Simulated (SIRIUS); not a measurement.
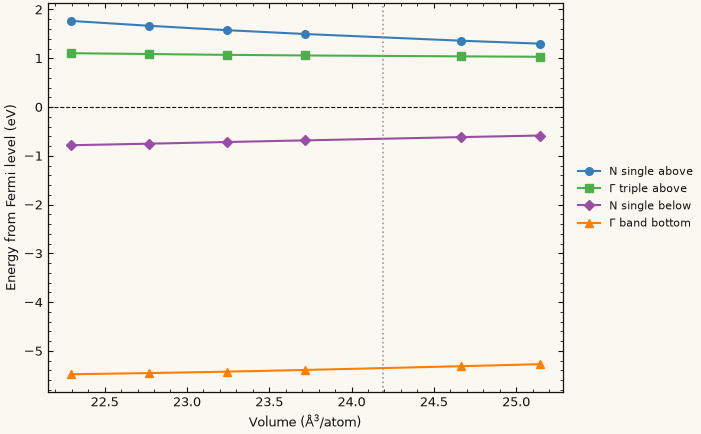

Levels at named k points against volume, from the Fermi level of each run. Each is named by its point, its degeneracy (spin aside) and its side of the Fermi level at the middle volume, where it is the nearest level on that side; the band bottom is the lowest valence level above the core-like shells. One run is left out (dotted line).

System: bcc Zr, space group Im-3m (No. 229), 1 atom in the primitive cell. The cell is scaled at fixed shape and fractional positions; at the middle volume, cubic a = 3.620 Å. Level of theory: WC, all-electron FP-LAPW, no spin polarisation, no spin-orbit coupling, 10×10×10 k mesh, Fermi-Dirac smearing of 0.05 eV; code SIRIUS.

```
       volume  N single above (eV)  Γ triple above (eV)  N single below (eV)  Γ band bottom (eV)
22.30 Å³/atom                 1.77                 1.10                −0.78               −5.48
22.77 Å³/atom                 1.67                 1.09                −0.75               −5.45
23.24 Å³/atom                 1.58                 1.07                −0.72               −5.42
23.72 Å³/atom                 1.50                 1.06                −0.68               −5.39
24.67 Å³/atom                 1.36                 1.04                −0.62               −5.31
25.14 Å³/atom                 1.30                 1.03                −0.58               −5.27
```

Estimate the levels at 24.19 Å³/atom.

Answer. Fits against the logarithm of the volume give +1.42 eV for N single above, +1.05 eV for Γ triple above, −0.65 eV for N single below and −5.35 eV for Γ band bottom. The run gives +1.43, +1.05, −0.65 and −5.35 eV; the largest miss is under 0.01 eV.

How does the occupied bandwidth scale with volume?

Answer. The Fermi level lies 5.48 eV above the band bottom at the smallest volume and 5.27 eV at the largest, a power law of about V^−0.32.

The k mesh is thin for a metal, so its Fermi level is uncertain. This isn't the form of Zr at room conditions, which is hcp. The Fermi level is that of this mesh and smearing.

Time and hardware: 7 timed runs behind this (WC equation of state) took 21 to 22 s of wall time each (median 21 s), on one thread of Arm Neoverse V1. The hosts were shared with other jobs, which can slow a run.
